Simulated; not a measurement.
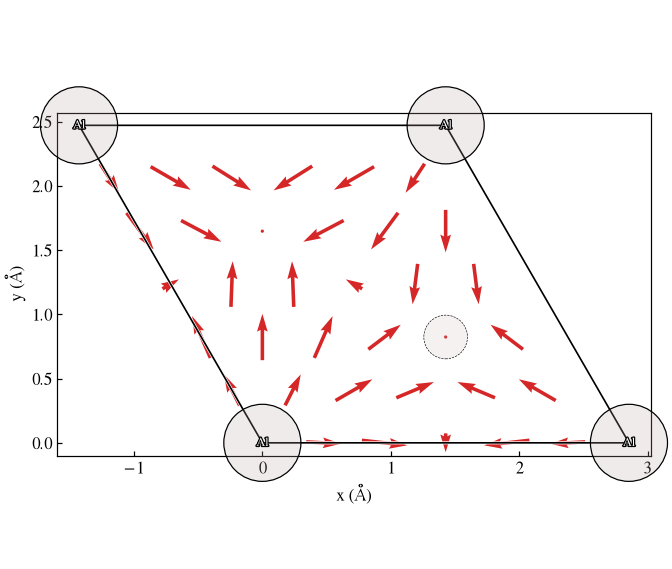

S on an Al(001) slab cut from the P6_3/mmc phase, its upper half relaxed before the scan (36 atoms of substrate and one adsorbate in a 2 × 2 cell). 
- S is moved over the surface cell; relaxed at each place: the height of the adsorbate's atoms; substrate rigid; the origin of the map has the adsorbate above Al33.
- Places are given modulo a cell vector. The map is drawn in real space over the plane of the surface.
- The grid has 6 × 6 points; 10 points were computed and 26 follow by symmetry.
- Places are given in fractions of the 1 × 1 surface cell.
- Computed with DFT PBE, scalar-relativistic, plane waves, PAW. Settings: cutoff 420 eV, k-mesh 6×6×1, gaussian smearing 0.1 eV, no spin polarisation.

Drawn: arrows along the force (downhill), their lengths compressed, labelled circles for the atoms of the top layer and small ones for the second layer, the outline of one cell of the plane.

The arrows alone are given. Where are the wells?

The arrows converge at a threefold hollow over a third-layer Al atom, (2/6, 4/6) of the cell vectors; a threefold hollow over a second-layer Al atom, (4/6, 2/6) of the cell vectors (0.24 eV up) (read from the interpolated surface).

The energy map of the same scan:

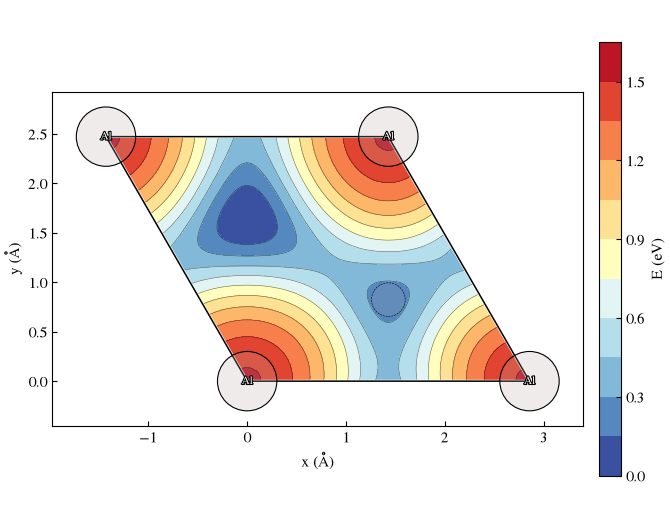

Energies are in eV, from the lowest grid point; between grid points the surface is interpolated.

PAW datasets: the set soft_1.

The run behind this (37 atoms in its input) took 5.8 min on 4 threads of AMD EPYC 9R45 (Zen 5). Command: `dft run input.yaml --threads 4 --pin off --max-ram 12288MiB --backend cpu --events-out ev --progress --plain --runs-dir out`. The host was shared, and the program was a development build.
